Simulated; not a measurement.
## Geometry relaxation, with input and output: LaSe (part 1 of 2)

- system: LaSe (2 atoms in the cell)
- method: DFT, PBE, plane waves, PAW, no spin polarisation

The structure derives from an entry of the Crystallography Open Database. Figures and captions count atoms from 1; the log counts them from 0 in places.

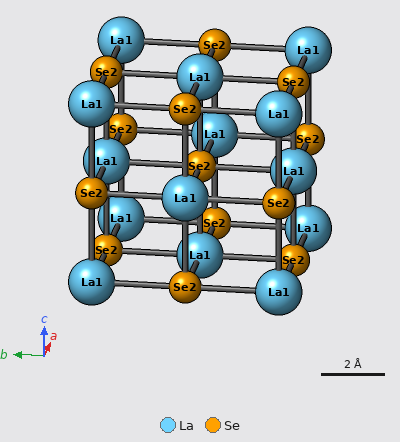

*The starting structure (ball-and-stick view of the cell 4 times as large as that of the calculation, set on its symmetry axes, seen at an oblique angle; atoms are numbered from 1 in the order of the input).*

Near neighbours in the crystal (not all of them lie inside the picture): La has 6 Se at 3.03 Å; Se has 6 La at 3.03 Å.

Key numbers:

| quantity | value |
| --- | --- |
| outcome | converged |
| space group (tolerance 0.01 Å) | Fm-3m (225) |
| electrons treated | 27 |
| free energy | −11722.2044 eV |
| Fermi energy | 11.929 eV |
| gap on the k-point mesh | none (metallic) |
| pressure | 0.00 GPa |
| final volume | 56.90 Å³ |
| largest force (length of the vector) at the end | under 0.001 eV/Å |
| final cell | a = 4.317 Å, b = 4.317 Å, c = 4.317 Å, α = 60.00°, β = 60.00°, γ = 60.00° |
| hardware | 1 thread of Arm Neoverse V1, 24 GiB of memory available, shared host |
| wall time | 34 s |
| peak memory | 0.34 GiB |

Remarks:

These settings are looser than, or depart from, a standard set-up, so the numbers are not reference values for this system. The program warns: the cutoff is below the recommended one.

Input file:
```yaml
crystal:
  lattice:
    - [0.0, 3.03, 3.03]
    - [3.03, 0.0, 3.03]
    - [3.03, 3.03, 0.0]
  atoms:
    - { symbol: La, position: [0.0, 0.0, 0.0] }
    - { symbol: Se, position: [0.5, 0.5, 0.5] }
basis:
  ecutwfc: 240.0
kpoints:
  mp_grid: { grid: [12, 12, 12] }
hamiltonian:
  xc: pbe
scf:
  occupations: { method: gaussian, width: 0.1 }
output:
  forces: true
  stress: true
  eigenvalues: true
relax:
  adjacent_minimum: "off"
  f_tol: 0.005
  max_steps: 80
  cell: { stress_tol: 0.05 }
```

Launched with:
```bash
dft run input.yaml --threads 1 --pin off --max-ram 2560MiB --backend cpu --events-out ev --progress --plain --runs-dir out
```

The program's output:
```
Warning: basis.ecutwfc = 240 eV is below the records' recommended 420 eV, and the density's cutoff is lower with it unless basis.ecutrho_ratio is high enough to keep the records' density cutoff: compare with a run at a higher cutoff
Engine: dft, aarch64-unknown-linux-gnu
Pseudopotentials: kind: paw
Pseudopotential: La, paw, valence charge 11, recommended cutoff 420 eV (normal), La.paw
Pseudopotential: Se, paw, valence charge 16, recommended cutoff 420 eV (normal), Se.paw
Functional definition: PBE
  parameter kappa = 0.804
  parameter beta = 0.06672455060314922
  exchange = pbe_x(kappa = kappa, mu = beta*pi^2/3)
  correlation = pbe_c(beta = beta)
Crystal: 2 atoms, lattice volume = 55.636 Å³
Basis set: ecut = 240 eV, 459 PW (Γ), exchange–correlation on 48×48×48 points (8 copies of the dense FFT grid, shifted against one another)
Bands: 18, of which v1, the nominal top of the filled ones, is band 14 counted from 1 (13 counted from 0)
Symmetry: 48 space group operations
Space group: Fm-3m (ITA 225), of the structure as read, at distance tolerance 3.8e-5 Å
k-points: 72 of 1728
Non-local potential: La, projectors of the file, l = 0: 3, l = 1: 2, l = 2: 2, l = 3: 3
Non-local potential: Se, projectors of the file, l = 0: 2, l = 1: 2, l = 2: 3, l = 3: 1
PAW form: soft (Blöchl's): semilocal exchange-correlation on the pseudo side does not see the compensation charge
PAW one-centre angular grid: La, 590 points (default); XC on 64 Gauss nodes
PAW one-centre angular grid: Se, 590 points (default); XC on 64 Gauss nodes
Initial density: superposition of atomic densities (neutral atoms: chi_scale 0, normalization atom), corrected by the library's trained network
Initial wavefunctions: pseudopotential atomic-orbital guess
Functional: x = pbe(κ = 0.804, μ = 0.2195149727645171), c = pbe(β = 0.06672455060314922)
SCF iter   1: F=—  HF=-11722.282853 eV  |F-HF|=—  |Δ(HF+E_count)|=         —  Δρ=6.08e-3  dr2=1.12e-2  ethr=1.77e-3  ⟨swp⟩=3.0  Hψ=5018  notcnv=0
preconditioner: auto → Kerker (q_TF=auto, 2.419 Å⁻¹)  [metal: Δε(μ)=0.032 eV  Ē_g=11.886 eV  σ=0.100 eV  W_gap=0.18  n_scr=14 (ndim 8)  ℏωp=19.3 eV  f_vac=0.000  D(μ)=1.02/eV (n_scr^D=8)]
SCF iter   2: F=—  HF=-11722.204504 eV  |F-HF|=—  |Δ(HF+E_count)|=   7.83e-2  Δρ=4.05e-3  dr2=9.18e-3  ethr=4.16e-5  ⟨swp⟩=2.0  Hψ=3137  notcnv=0  defer=18
SCF iter   3: F=—  HF=-11722.198166 eV  |F-HF|=—  |Δ(HF+E_count)|=   6.34e-3  Δρ=1.72e-3  dr2=1.39e-3  ethr=3.40e-5  ⟨swp⟩=2.0  Hψ=2531  notcnv=0  defer=18
SCF iter   4: F=—  HF=-11722.197614 eV  |F-HF|=—  |Δ(HF+E_count)|=   5.52e-4  Δρ=4.57e-4  dr2=6.20e-5  ethr=5.17e-6  ⟨swp⟩=2.0  Hψ=1595  notcnv=0  defer=18
SCF iter   5: F=—  HF=-11722.197611 eV  |F-HF|=—  |Δ(HF+E_count)|=   2.50e-6  Δρ=5.66e-5  dr2=1.51e-6  ethr=2.29e-7  ⟨swp⟩=2.2  Hψ=2046  notcnv=0  defer=18
SCF iter   6: F=—  HF=-11722.197611 eV  |F-HF|=—  |Δ(HF+E_count)|=   7.31e-8  Δρ=1.17e-5  dr2=1.21e-7  ethr=5.61e-9  ⟨swp⟩=3.0  Hψ=2273  notcnv=0  defer=18
SCF iter   7: F=-11722.197611 eV  HF=-11722.197611 eV  |F-HF|=3.59e-9  |Δ(HF+E_count)|=   4.46e-8  Δρ=4.60e-6  dr2=1.72e-8  ethr=3.70e-10  ⟨swp⟩=4.8  Hψ=4564  notcnv=0
SCF 1 converged in 7 iterations: F = -11722.197611 eV  dr2 = 1.72e-8
  greatest PAW one-centre occupation: 0.999 electrons in one spin orbital (limit 2), on the Se atom at site 1 (counted from 0), in its partial waves of l = 2
relax step   1: F+E_penalty+E_count = -11722.19761132 eV  Δ(F+E_penalty+E_count) = +0.000e0 eV  max|allowed force component| = 2.630e-30 eV/Å  Δτ_max = 0.0000 Å  P = +1.704 GPa  Ω = 55.636 Å³  (7 SCF iters, dr2 threshold 1.00e-7 eV, accepted)
Crystal: 2 atoms, lattice volume = 58.336 Å³
Basis set: ecut = 240 eV, 531 PW (Γ), exchange–correlation on 48×48×48 points (8 copies of the dense FFT grid, shifted against one another)
Initial density: handed on by an earlier stage of this run
Initial wavefunctions: those handed on with the density
iter 1 solved again at ethr=2.11e-5 eV; its pass at ethr=3.10e-3 eV (dr2=5.68e-3 eV) is discarded
SCF iter   1: F=—  HF=-11721.885938 eV  |F-HF|=—  |Δ(HF+E_count)|=         —  Δρ=2.16e-3  dr2=5.62e-3  ethr=2.11e-5  ⟨swp⟩=2.0  Hψ=8954  notcnv=0
preconditioner: auto → Kerker (q_TF=auto, 2.400 Å⁻¹)  [metal: Δε(μ)=0.028 eV  Ē_g=11.815 eV  σ=0.100 eV  W_gap=0.16  n_scr=14 (ndim 8)  ℏωp=18.8 eV  f_vac=0.000  D(μ)=1.09/eV (n_scr^D=8)]
SCF iter   2: F=—  HF=-11721.880136 eV  |F-HF|=—  |Δ(HF+E_count)|=   5.80e-3  Δρ=1.53e-3  dr2=2.84e-3  ethr=2.08e-5  ⟨swp⟩=2.0  Hψ=2243  notcnv=0
SCF iter   3: F=—  HF=-11721.878713 eV  |F-HF|=—  |Δ(HF+E_count)|=   1.42e-3  Δρ=5.76e-4  dr2=1.92e-4  ethr=1.05e-5  ⟨swp⟩=3.0  Hψ=2265  notcnv=0
SCF iter   4: F=—  HF=-11721.878640 eV  |F-HF|=—  |Δ(HF+E_count)|=   7.34e-5  Δρ=1.91e-4  dr2=1.82e-5  ethr=7.13e-7  ⟨swp⟩=2.6  Hψ=2084  notcnv=0
SCF iter   5: F=—  HF=-11721.878639 eV  |F-HF|=—  |Δ(HF+E_count)|=   1.40e-6  Δρ=4.53e-5  dr2=2.14e-6  ethr=6.73e-8  ⟨swp⟩=2.5  Hψ=2072  notcnv=0
SCF iter   6: F=-11721.878639 eV  HF=-11721.878639 eV  |F-HF|=1.63e-8  |Δ(HF+E_count)|=   2.13e-7  Δρ=1.30e-5  dr2=1.31e-7  ethr=7.41e-10  ⟨swp⟩=4.5  Hψ=5599  notcnv=0
the search or the solves at the SCF's close seem to have found levels that the self-consistency loop had missed (the run counts 1). By its estimate they hold under 1e-12 electrons; where the run keeps them, the occupations were computed again with them
SCF 2 converged in 6 iterations: F = -11721.878639 eV  dr2 = 1.31e-7
relax step   2: F+E_penalty+E_count = -11721.87863877 eV  Δ(F+E_penalty+E_count) = +3.190e-1 eV  max|allowed force component| = 1.578e-30 eV/Å  Δτ_max = 0.0000 Å  P = -5.582 GPa  Ω = 58.336 Å³  energy of the carried Pulay correction = -2.850e-1 eV  (6 SCF iters, dr2 threshold 2.00e-7 eV, rejected (line search))
Crystal: 2 atoms, lattice volume = 56.245 Å³
iter 1 solved again at ethr=1.03e-5 eV; its pass at ethr=3.10e-3 eV (dr2=2.79e-3 eV) is discarded
SCF iter   1: F=—  HF=-11722.139715 eV  |F-HF|=—  |Δ(HF+E_count)|=         —  Δρ=1.63e-3  dr2=3.06e-3  ethr=1.03e-5  ⟨swp⟩=2.0  Hψ=8933  notcnv=0
preconditioner: auto → Kerker (q_TF=auto, 2.414 Å⁻¹)  [metal: Δε(μ)=0.026 eV  Ē_g=11.767 eV  σ=0.100 eV  W_gap=0.14  n_scr=14 (ndim 8)  ℏωp=19.2 eV  f_vac=0.000  D(μ)=1.06/eV (n_scr^D=8)]
SCF iter   2: F=—  HF=-11722.136167 eV  |F-HF|=—  |Δ(HF+E_count)|=   3.55e-3  Δρ=1.18e-3  dr2=1.58e-3  ethr=1.03e-5  ⟨swp⟩=2.0  Hψ=2265  notcnv=0
SCF iter   3: F=—  HF=-11722.135356 eV  |F-HF|=—  |Δ(HF+E_count)|=   8.11e-4  Δρ=4.60e-4  dr2=1.24e-4  ethr=5.87e-6  ⟨swp⟩=3.0  Hψ=2267  notcnv=0
SCF iter   4: F=—  HF=-11722.135298 eV  |F-HF|=—  |Δ(HF+E_count)|=   5.78e-5  Δρ=1.43e-4  dr2=9.39e-6  ethr=4.58e-7  ⟨swp⟩=2.5  Hψ=1974  notcnv=0
SCF iter   5: F=—  HF=-11722.135331 eV  |F-HF|=—  |Δ(HF+E_count)|=   3.30e-5  Δρ=3.30e-5  dr2=1.05e-6  ethr=3.48e-8  ⟨swp⟩=3.0  Hψ=2316  notcnv=0
SCF iter   6: F=—  HF=-11722.135331 eV  |F-HF|=—  |Δ(HF+E_count)|=   8.87e-8  Δρ=9.73e-6  dr2=6.99e-8  ethr=3.88e-9  ⟨swp⟩=2.1  Hψ=1715  notcnv=0
SCF iter   7: F=—  HF=-11722.135331 eV  |F-HF|=—  |Δ(HF+E_count)|=   1.43e-8  Δρ=1.58e-6  dr2=1.24e-9  ethr=2.59e-10  ⟨swp⟩=2.0  Hψ=1610  notcnv=0
SCF iter   8: F=—  HF=-11722.135331 eV  |F-HF|=—  |Δ(HF+E_count)|=   1.30e-9  Δρ=4.29e-7  dr2=8.86e-11  ethr=4.57e-12  ⟨swp⟩=2.2  Hψ=1902  notcnv=0
SCF iter   9: F=-11722.135331 eV  HF=-11722.135331 eV  |F-HF|=5.46e-12  |Δ(HF+E_count)|=  7.82e-11  Δρ=6.36e-8  dr2=3.55e-12  ethr=1.00e-12  ⟨swp⟩=5.3  Hψ=5577  notcnv=0
SCF 3 converged in 9 iterations: F = -11722.135331 eV  dr2 = 3.55e-12
relax step   3: F+E_penalty+E_count = -11722.13533141 eV  Δ(F+E_penalty+E_count) = +6.228e-2 eV  max|allowed force component| = 6.060e-31 eV/Å  Δτ_max = 0.0000 Å  P = -0.018 GPa  Ω = 56.245 Å³  energy of the carried Pulay correction = -6.547e-2 eV  (9 SCF iters, accepted)
Initial wavefunctions: pseudopotential atomic-orbital guess (no wavefunctions were taken with the density)
iter 1 solved again at ethr=1.42e-6 eV; its pass at ethr=3.10e-3 eV (dr2=3.83e-4 eV) is discarded
SCF iter   1: F=—  HF=-11722.151515 eV  |F-HF|=—  |Δ(HF+E_count)|=         —  Δρ=3.56e-3  dr2=3.97e-4  ethr=1.42e-6  ⟨swp⟩=2.1  Hψ=8083  notcnv=0
preconditioner: auto → Kerker (q_TF=auto, 2.414 Å⁻¹)  [metal: Δε(μ)=0.025 eV  Ē_g=11.785 eV  σ=0.100 eV  W_gap=0.14  n_scr=14 (ndim 8)  ℏωp=19.2 eV  f_vac=0.000  D(μ)=1.07/eV (n_scr^D=8)]
SCF iter   2: F=—  HF=-11722.189807 eV  |F-HF|=—  |Δ(HF+E_count)|=   3.83e-2  Δρ=1.82e-3  dr2=1.01e-4  ethr=1.42e-6  ⟨swp⟩=2.0  Hψ=2284  notcnv=0
SCF iter   3: F=—  HF=-11722.200474 eV  |F-HF|=—  |Δ(HF+E_count)|=   1.07e-2  Δρ=5.69e-4  dr2=2.08e-5  ethr=3.73e-7  ⟨swp⟩=2.0  Hψ=1562  notcnv=0
SCF iter   4: F=—  HF=-11722.201498 eV  |F-HF|=—  |Δ(HF+E_count)|=   1.02e-3  Δρ=3.82e-5  dr2=1.14e-6  ethr=7.71e-8  ⟨swp⟩=2.0  Hψ=1635  notcnv=0
SCF iter   5: F=—  HF=-11722.201500 eV  |F-HF|=—  |Δ(HF+E_count)|=   1.10e-6  Δρ=1.27e-5  dr2=1.66e-7  ethr=4.22e-9  ⟨swp⟩=2.0  Hψ=1594  notcnv=0
SCF iter   6: F=—  HF=-11722.201500 eV  |F-HF|=—  |Δ(HF+E_count)|=   1.96e-8  Δρ=3.56e-6  dr2=1.10e-8  ethr=6.15e-10  ⟨swp⟩=2.0  Hψ=1592  notcnv=0
SCF iter   7: F=—  HF=-11722.201500 eV  |F-HF|=—  |Δ(HF+E_count)|=   3.03e-9  Δρ=5.34e-7  dr2=1.19e-10  ethr=4.08e-11  ⟨swp⟩=2.1  Hψ=1870  notcnv=0
SCF iter   8: F=—  HF=-11722.201500 eV  |F-HF|=—  |Δ(HF+E_count)|=  8.19e-11  Δρ=1.51e-7  dr2=2.06e-11  ethr=1.00e-12  ⟨swp⟩=5.3  Hψ=5582  notcnv=0
SCF iter   9: F=-11722.201500 eV  HF=-11722.201500 eV  |F-HF|=1.82e-12  |Δ(HF+E_count)|=  5.46e-12  Δρ=3.55e-8  dr2=9.14e-13  ethr=1.00e-12  ⟨swp⟩=5.0  Hψ=4700  notcnv=0
SCF 4 converged in 9 iterations: F = -11722.201500 eV  dr2 = 9.14e-13
relax step   4: F+E_penalty+E_count = -11722.20149952 eV  Δ(F+E_penalty+E_count) = -6.617e-2 eV  max|allowed force component| = 1.348e-30 eV/Å  Δτ_max = 0.0000 Å  P = +0.845 GPa  Ω = 56.245 Å³  stress off target by 8.45e-1 GPa  SCF on the basis re-selected at this cell (its energy is not comparable with the rows above)  (9 SCF iters)
basis re-selected at this cell: Δ(F+E_penalty+E_count) = -6.617e-2 eV, ΔP = +0.863 GPa vs the last step (what re-selecting the basis moved, of the pressure what is left beyond the Pulay correction that the steps carried, after the strain that the cell walked since its last selection, with what the two solves' SCF thresholds leave and, on support functions, any second-order correction that the steps lacked; it is no measure of the basis error at this ecutwfc). This SCF's stress stands 8.45e-1 GPa from its target on what of the cell is left free (relax.cell.stress_tol is 5.00e-2 GPa) and its largest allowed force component is 1.35e-30 eV/Å (relax.f_tol is 5.00e-3 eV/Å): not within both, so this SCF does not close the relaxation
Crystal: 2 atoms, lattice volume = 56.547 Å³
iter 1 solved again at ethr=2.56e-7 eV; its pass at ethr=3.10e-3 eV (dr2=6.91e-5 eV) is discarded
SCF iter   1: F=—  HF=-11722.170142 eV  |F-HF|=—  |Δ(HF+E_count)|=         —  Δρ=2.38e-4  dr2=6.61e-5  ethr=2.56e-7  ⟨swp⟩=2.0  Hψ=8638  notcnv=0
preconditioner: auto → Kerker (q_TF=auto, 2.412 Å⁻¹)  [metal: Δε(μ)=0.026 eV  Ē_g=11.787 eV  σ=0.100 eV  W_gap=0.15  n_scr=14 (ndim 8)  ℏωp=19.1 eV  f_vac=0.000  D(μ)=1.07/eV (n_scr^D=8)]
SCF iter   2: F=—  HF=-11722.170105 eV  |F-HF|=—  |Δ(HF+E_count)|=   3.70e-5  Δρ=1.71e-4  dr2=3.33e-5  ethr=2.45e-7  ⟨swp⟩=2.0  Hψ=2239  notcnv=0
SCF iter   3: F=—  HF=-11722.170089 eV  |F-HF|=—  |Δ(HF+E_count)|=   1.65e-5  Δρ=6.58e-5  dr2=2.41e-6  ethr=1.23e-7  ⟨swp⟩=3.0  Hψ=2262  notcnv=0
SCF iter   4: F=—  HF=-11722.170088 eV  |F-HF|=—  |Δ(HF+E_count)|=   1.11e-6  Δρ=2.07e-5  dr2=2.06e-7  ethr=8.92e-9  ⟨swp⟩=2.6  Hψ=2074  notcnv=0
SCF iter   5: F=-11722.170088 eV  HF=-11722.170088 eV  |F-HF|=3.67e-10  |Δ(HF+E_count)|=   1.60e-8  Δρ=5.00e-6  dr2=2.46e-8  ethr=7.41e-10  ⟨swp⟩=3.3  Hψ=3691  notcnv=0
SCF 5 converged in 5 iterations: F = -11722.170088 eV  dr2 = 2.46e-8
relax step   5: F+E_penalty+E_count = -11722.17008780 eV  Δ(F+E_penalty+E_count) = +3.141e-2 eV  max|allowed force component| = 4.273e-31 eV/Å  Δτ_max = 0.0000 Å  P = +0.207 GPa  Ω = 56.547 Å³  energy of the carried Pulay correction = -3.240e-2 eV  (5 SCF iters, dr2 threshold 2.00e-7 eV, accepted)
Crystal: 2 atoms, lattice volume = 56.646 Å³
iter 1 solved again at ethr=2.79e-8 eV; its pass at ethr=3.10e-3 eV (dr2=7.54e-6 eV) is discarded
SCF iter   1: F=—  HF=-11722.159503 eV  |F-HF|=—  |Δ(HF+E_count)|=         —  Δρ=7.85e-5  dr2=7.22e-6  ethr=2.79e-8  ⟨swp⟩=2.0  Hψ=8631  notcnv=0
preconditioner: auto → Kerker (q_TF=auto, 2.411 Å⁻¹)  [metal: Δε(μ)=0.026 eV  Ē_g=11.783 eV  σ=0.100 eV  W_gap=0.15  n_scr=14 (ndim 8)  ℏωp=19.1 eV  f_vac=0.000  D(μ)=1.08/eV (n_scr^D=8)]
SCF iter   2: F=—  HF=-11722.159527 eV  |F-HF|=—  |Δ(HF+E_count)|=   2.32e-5  Δρ=5.66e-5  dr2=3.65e-6  ethr=2.67e-8  ⟨swp⟩=2.0  Hψ=2237  notcnv=0
SCF iter   3: F=—  HF=-11722.159525 eV  |F-HF|=—  |Δ(HF+E_count)|=   1.74e-6  Δρ=2.23e-5  dr2=2.84e-7  ethr=1.35e-8  ⟨swp⟩=3.0  Hψ=2281  notcnv=0
SCF iter   4: F=-11722.159525 eV  HF=-11722.159525 eV  |F-HF|=2.95e-9  |Δ(HF+E_count)|=   1.11e-7  Δρ=7.14e-6  dr2=2.83e-8  ethr=3.97e-10  ⟨swp⟩=4.8  Hψ=4926  notcnv=0
SCF 6 converged in 4 iterations: F = -11722.159525 eV  dr2 = 2.83e-8
relax step   6: F+E_penalty+E_count = -11722.15952478 eV  Δ(F+E_penalty+E_count) = +1.056e-2 eV  max|allowed force component| = 9.729e-30 eV/Å  Δτ_max = 0.0000 Å  P = +0.000 GPa  Ω = 56.646 Å³  energy of the carried Pulay correction = -4.303e-2 eV  (4 SCF iters, dr2 threshold 1.07e-7 eV, accepted)
iter 1 solved again at ethr=3.75e-8 eV; its pass at ethr=3.10e-3 eV (dr2=1.01e-5 eV) is discarded
SCF iter   1: F=—  HF=-11722.206539 eV  |F-HF|=—  |Δ(HF+E_count)|=         —  Δρ=1.80e-4  dr2=1.25e-5  ethr=3.75e-8  ⟨swp⟩=3.0  Hψ=9388  notcnv=0
preconditioner: auto → Kerker (q_TF=auto, 2.411 Å⁻¹)  [metal: Δε(μ)=0.026 eV  Ē_g=11.768 eV  σ=0.100 eV  W_gap=0.15  n_scr=14 (ndim 8)  ℏωp=19.1 eV  f_vac=0.000  D(μ)=1.06/eV (n_scr^D=8)]
SCF iter   2: F=—  HF=-11722.206427 eV  |F-HF|=—  |Δ(HF+E_count)|=   1.12e-4  Δρ=1.22e-4  dr2=1.13e-5  ethr=3.75e-8  ⟨swp⟩=2.0  Hψ=2294  notcnv=0
SCF iter   3: F=—  HF=-11722.206448 eV  |F-HF|=—  |Δ(HF+E_count)|=   2.14e-5  Δρ=5.21e-5  dr2=1.87e-6  ethr=3.75e-8  ⟨swp⟩=2.0  Hψ=2278  notcnv=0
SCF iter   4: F=—  HF=-11722.206448 eV  |F-HF|=—  |Δ(HF+E_count)|=   6.67e-7  Δρ=1.48e-5  dr2=7.07e-8  ethr=6.93e-9  ⟨swp⟩=2.0  Hψ=1614  notcnv=0
SCF iter   5: F=—  HF=-11722.206448 eV  |F-HF|=—  |Δ(HF+E_count)|=   4.98e-8  Δρ=1.70e-6  dr2=9.53e-10  ethr=2.62e-10  ⟨swp⟩=2.0  Hψ=1927  notcnv=0
SCF iter   6: F=—  HF=-11722.206448 eV  |F-HF|=—  |Δ(HF+E_count)|=  3.17e-10  Δρ=2.27e-7  dr2=1.86e-11  ethr=1.00e-12  ⟨swp⟩=4.1  Hψ=6360  notcnv=0
SCF iter   7: F=-11722.206448 eV  HF=-11722.206448 eV  |F-HF|=1.82e-12  |Δ(HF+E_count)|=  2.00e-11  Δρ=4.82e-8  dr2=2.10e-12  ethr=1.00e-12  ⟨swp⟩=5.1  Hψ=5383  notcnv=0
SCF 7 converged in 7 iterations: F = -11722.206448 eV  dr2 = 2.10e-12
relax step   7: F+E_penalty+E_count = -11722.20644776 eV  Δ(F+E_penalty+E_count) = -4.692e-2 eV  max|allowed force component| = 2.498e-30 eV/Å  Δτ_max = 0.0000 Å  P = +0.311 GPa  Ω = 56.646 Å³  stress off target by 3.11e-1 GPa  SCF on the basis re-selected at this cell (its energy is not comparable with the rows above)  (7 SCF iters)
basis re-selected at this cell: Δ(F+E_penalty+E_count) = -4.692e-2 eV, ΔP = +0.310 GPa vs the last step (what re-selecting the basis moved, of the pressure what is left beyond the Pulay correction that the steps carried, after the strain that the cell walked since its last selection, with what the two solves' SCF thresholds leave and, on support functions, any second-order correction that the steps lacked; it is no measure of the basis error at this ecutwfc). This SCF's stress stands 3.11e-1 GPa from its target on what of the cell is left free (relax.cell.stress_tol is 5.00e-2 GPa) and its largest allowed force component is 2.50e-30 eV/Å (relax.f_tol is 5.00e-3 eV/Å): not within both, so this SCF does not close the relaxation
Crystal: 2 atoms, lattice volume = 56.795 Å³
iter 1 solved again at ethr=6.22e-8 eV; its pass at ethr=3.10e-3 eV (dr2=1.68e-5 eV) is discarded
SCF iter   1: F=—  HF=-11722.190817 eV  |F-HF|=—  |Δ(HF+E_count)|=         —  Δρ=1.17e-4  dr2=1.61e-5  ethr=6.22e-8  ⟨swp⟩=2.1  Hψ=8630  notcnv=0
preconditioner: auto → Kerker (q_TF=auto, 2.410 Å⁻¹)  [metal: Δε(μ)=0.026 eV  Ē_g=11.770 eV  σ=0.100 eV  W_gap=0.15  n_scr=14 (ndim 8)  ℏωp=19.1 eV  f_vac=0.000  D(μ)=1.07/eV (n_scr^D=8)]
SCF iter   2: F=—  HF=-11722.190830 eV  |F-HF|=—  |Δ(HF+E_count)|=   1.32e-5  Δρ=8.37e-5  dr2=8.05e-6  ethr=5.95e-8  ⟨swp⟩=2.0  Hψ=2232  notcnv=0
SCF iter   3: F=—  HF=-11722.190826 eV  |F-HF|=—  |Δ(HF+E_count)|=   3.96e-6  Δρ=3.21e-5  dr2=5.72e-7  ethr=2.98e-8  ⟨swp⟩=3.0  Hψ=2269  notcnv=0
SCF iter   4: F=-11722.190825 eV  HF=-11722.190826 eV  |F-HF|=9.11e-9  |Δ(HF+E_count)|=   2.65e-7  Δρ=1.01e-5  dr2=4.97e-8  ethr=7.41e-10  ⟨swp⟩=5.1  Hψ=5407  notcnv=0
SCF 8 converged in 4 iterations: F = -11722.190825 eV  dr2 = 4.97e-8
relax step   8: F+E_penalty+E_count = -11722.19082550 eV  Δ(F+E_penalty+E_count) = +1.562e-2 eV  max|allowed force component| = 5.391e-30 eV/Å  Δτ_max = 0.0000 Å  P = +0.004 GPa  Ω = 56.795 Å³  energy of the carried Pulay correction = -1.577e-2 eV  (4 SCF iters, dr2 threshold 2.00e-7 eV, accepted)
iter 1 solved again at ethr=7.75e-9 eV; its pass at ethr=3.10e-3 eV (dr2=2.09e-6 eV) is discarded
```
